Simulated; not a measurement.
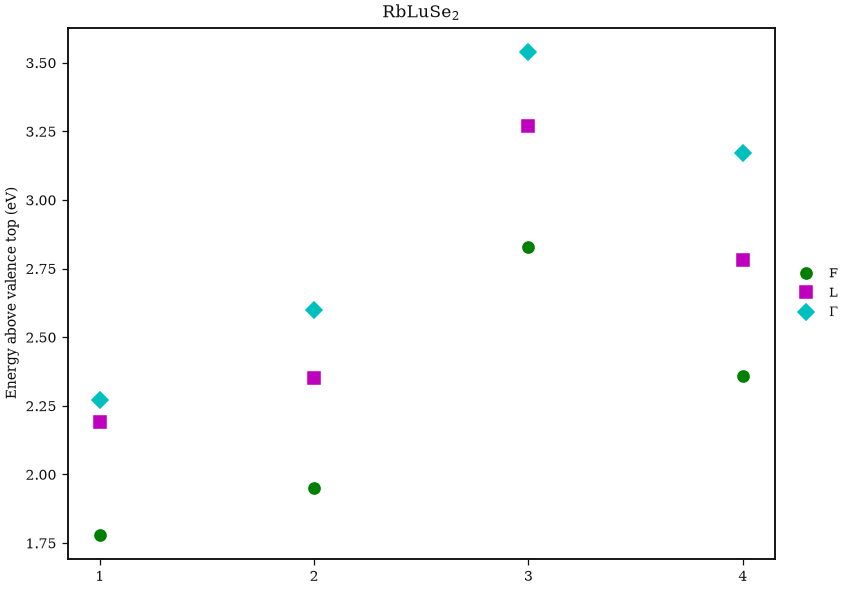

Lowest conduction level at each named k point, counted from the valence-band top at Γ, by several methods on one cell of RbLuSe2, space group R-3m (No. 166), 4 atoms in the primitive cell, relaxed with r2SCAN; a = 4.141 Å, c = 23.792 Å (hexagonal axes). All runs are without spin-orbit coupling and carry no moments. The names follow the standardised cell of this lattice; in reduced coordinates of the cell that was run, F is (0.5, 0, 0.5) and L is (0.5, 0, 0).

Q: Which column is which method? They are HSE06, LDA, r2SCAN and PBE.

A: 1 is LDA; 2 is PBE; 3 is HSE06; 4 is r2SCAN.

```csv
method,program,F (eV),L (eV),Γ (eV)
LDA,unnamed code,1.78,2.19,2.27
PBE,unnamed code,1.95,2.35,2.60
r2SCAN,unnamed code,2.36,2.78,3.17
HSE06,unnamed code,2.83,3.27,3.54
```

Q: Does HSE06 shift these levels rigidly from PBE?

A: The shifts are +0.88 eV at F, +0.92 eV at L and +0.94 eV at Γ, and at points that aren't plotted +1.04 eV (Z): over the named points that both runs hold, a spread of 0.16 eV on a mean of 0.95 eV, so one shift describes them only roughly.

Settings. LDA: built-in PAW set, 8×8×8 k mesh, 420 eV cutoff, fixed occupations. PBE: built-in PAW set, 8×8×8 k mesh, 420 eV cutoff, Fermi-Dirac smearing of 0.02 eV. r2SCAN: built-in PAW set, 8×8×8 k mesh, 500 eV cutoff, fixed occupations. HSE06: built-in PAW set, 6×6×6 k mesh, 420 eV cutoff, fixed occupations.

Spin-orbit coupling is left out, which matters for Lu and Se. LDA, r2SCAN and HSE06: the PAW data sets were made with another functional. LDA, GGA and most meta-GGA functionals understate gaps. LDA, PBE and r2SCAN: semilocal functionals put the filled 4f levels of Lu too high. The names follow the standardised cell of this lattice; in reduced coordinates of the cell that was run, Z is (0.5, 0.5, 0.5).

Wall time of the runs with 4 atoms in the input: PBE single point, 8.5 s on 4 threads; LDA single point, 11 s on 2 threads; r2SCAN single point, 17 s on 4 threads; HSE06 single point, 5.7 min on 4 threads. They ran on Arm Neoverse V1 or Intel Xeon Platinum 8488C (Sapphire Rapids). Launch command of the longest: `dft run input.yaml --threads 4 --pin off --max-ram 4608MiB --backend cpu --events-out ev --progress --plain --runs-dir out`. The times give a sense of scale, and aren't a controlled comparison. The hosts were shared with other jobs. The program was a development build.
